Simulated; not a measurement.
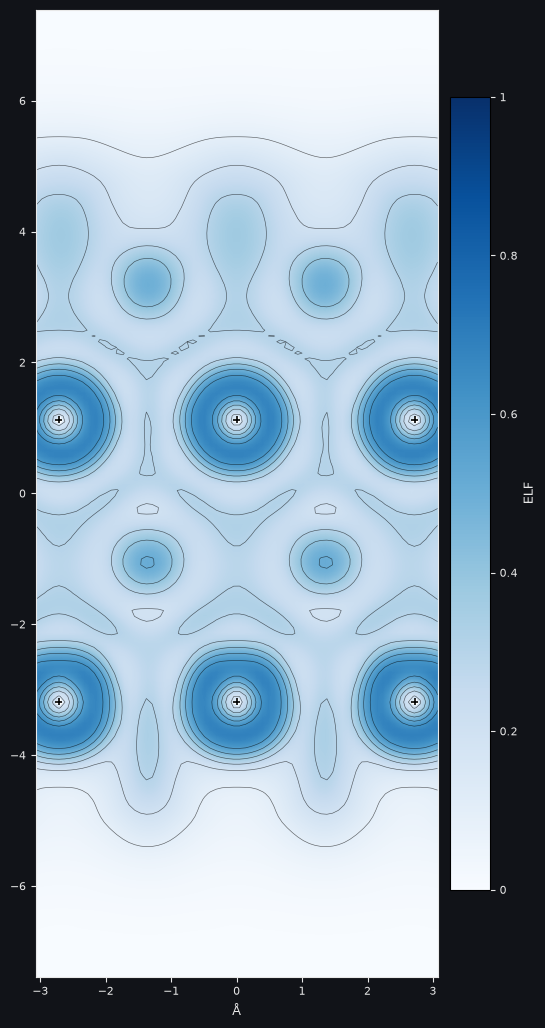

The electron localisation function on a plane through atoms (crosses mark nuclei in the plane).

These are results of an electronic-structure code, DFT PBE, scalar-relativistic, plane waves, PAW, not measurements.

Candidates:
A. Ru (slab), a = 5.44 Å, b = 5.44 Å, c = 22.45 Å, α = 90.00°, β = 90.00°, γ = 120.00°. Relaxed with some atoms held in place (force components of up to 0.7 eV/Å remain on those); computed without spin polarisation.
B. TaN (slab), a = 6.25 Å, b = 6.25 Å, c = 20.42 Å, α = 90.00°, β = 90.00°, γ = 90.00°. Relaxed with some atoms held in place (force components of up to 0.9 eV/Å remain on those).
C. AlAs, a = 5.73 Å, b = 5.73 Å, c = 5.73 Å, α = 90.00°, β = 90.00°, γ = 90.00°. Space group F-43m; a structure from a database of computed crystals, not necessarily the ambient phase.

Which candidate gave the map?

Answer. Candidate A: Ru on the (100) plane of the calculation cell, a cut from vacuum to vacuum, which holds Ru. Ru–Ru (2.72 Å): the ELF is about 0.30 at the midpoint.

Wall time of the runs: PBE cell relaxation (2 atoms), 2 s; PBE relaxation (2 runs, 16 to 24 atoms), 49 to 57 s each. They ran on 4 threads of Arm Neoverse V1 or Arm Neoverse V2. The times give a sense of scale, and aren't a controlled comparison. The hosts were shared, and the program was a development build.
